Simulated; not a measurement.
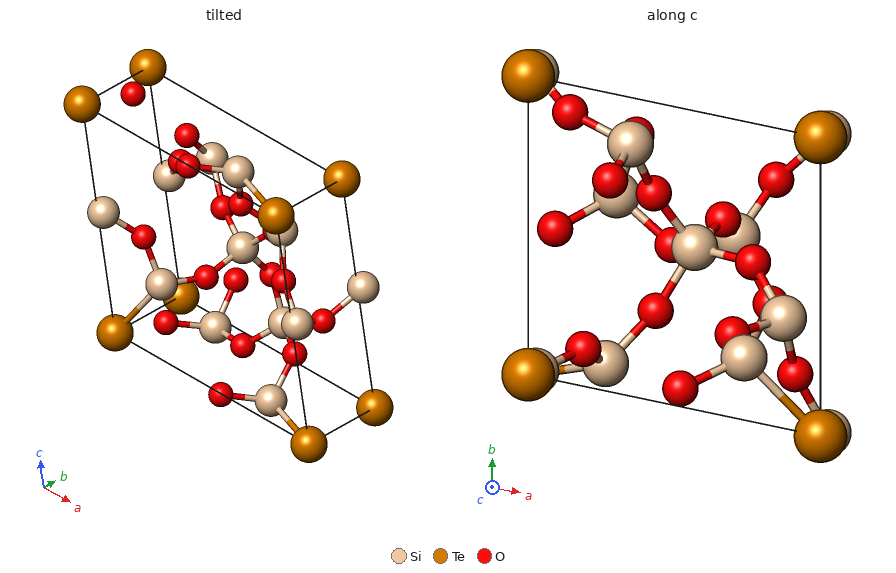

An orthographic ball-and-stick view of the structure, slightly off an axis and along the c axis. The outline marks the cell (the run's own, in a reduced setting).

The solid is Si$_{8}$TeO$_{15}$. Symmetry: P1 (translations only). With Z = 1, the cell contains 8 Si, 1 Te, 15 O. Te is surrounded by two Si in a bent arrangement. The coordination shell of O holds two Si in a bent arrangement. The bonds build a three-dimensional framework.

The structure was taken from a structure listed in the Materials Project, repeated into a supercell with a point defect put in. The atoms were relaxed in a fixed cell with the program, DFT, PBE, plane-wave PAW, scalar-relativistic.

At this level of theory the cell isn't at rest (compressed, at 5 GPa), so its distances can differ from those at equilibrium, the more so the softer the solid.

Time and hardware: the run behind this (24 atoms in its input) took 11 min (wall time) on one thread of Arm Neoverse V1. The host was shared, and the program was a development build.
